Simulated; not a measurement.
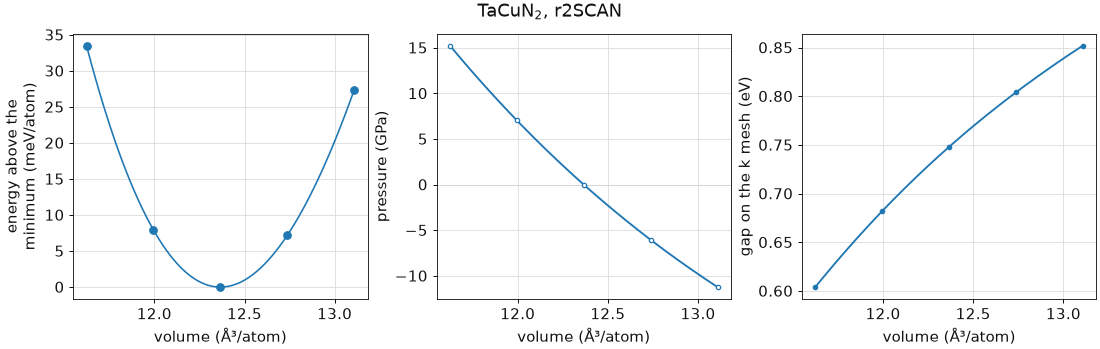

Plotted: energy above the minimum, pressure and gap on the k mesh against volume for TaCuN₂, space group R-3m (No. 166).

Structure:
```cif
data_structure
_symmetry_space_group_name_H-M 'P 1'
_symmetry_Int_Tables_number 1
_cell_length_a 6.0727
_cell_length_b 6.0727
_cell_length_c 6.0727
_cell_angle_alpha 29.958
_cell_angle_beta 29.958
_cell_angle_gamma 29.958
_cell_volume 49.46
loop_
_atom_site_label
_atom_site_type_symbol
_atom_site_fract_x
_atom_site_fract_y
_atom_site_fract_z
_atom_site_occupancy
Ta1 Ta 0.50000 0.50000 0.50000 1
Cu1 Cu 0.00000 0.00000 0.00000 1
N1 N 0.10611 0.10611 0.10611 1
N2 N 0.89389 0.89389 0.89389 1
```

Computed with an electronic-structure code: third-order Birch-Murnaghan fit to density functional energies at scaled volumes of the given relaxed cell, shape and atoms relaxed at each volume (as far as symmetry leaves them free); energies count from the fitted minimum; plane waves with PAW datasets, Γ-centred k mesh. Level: r2SCAN, no spin polarisation.

| setting | value |
| --- | --- |
| wave cutoff | 500 eV |
| k mesh | 12×12×12 |
| occupations | Gaussian |
| smearing width | 0.02 eV |

> What equilibrium volume and bulk modulus follow from the curve?

A third-order Birch–Murnaghan fit gives V0 = 12.37 Å³/atom, B0 = 217 GPa and B′ = 4.1.

> Read off the course of the pressure.

It falls from 15.23 GPa at volume 11.624 Å³/atom to −11.23 GPa at 13.108 Å³/atom, and changes sign near 12.37 Å³/atom.

Limits of the calculation: a crossing between the sampled k points may be missed.

The computed values:

```
volume (Å³/atom)  energy above the minimum (meV/atom)  pressure (GPa)  gap on the k mesh (eV)
          11.624                                 33.5           15.23                   0.604
          11.995                                  7.9            7.04                   0.682
          12.366                                  0.0            0.00                   0.748
          12.737                                  7.2           -6.05                   0.804
          13.108                                 27.3          -11.23                   0.852
```

Wall time of the runs with 4 atoms in the input, where recorded: r2SCAN fixed-volume relaxation (4 runs), 1.8 to 2.4 min each; r2SCAN cell relaxation, 2.7 min. They ran on one thread of Intel Xeon Platinum 8375C (Ice Lake). Launch command: `dft run input.yaml --threads 1 --pin off --max-ram 2560MiB --backend cpu --events-out ev --progress --plain --runs-dir out`. This isn't a like-for-like benchmark. The hosts were shared, and the program was a development build.
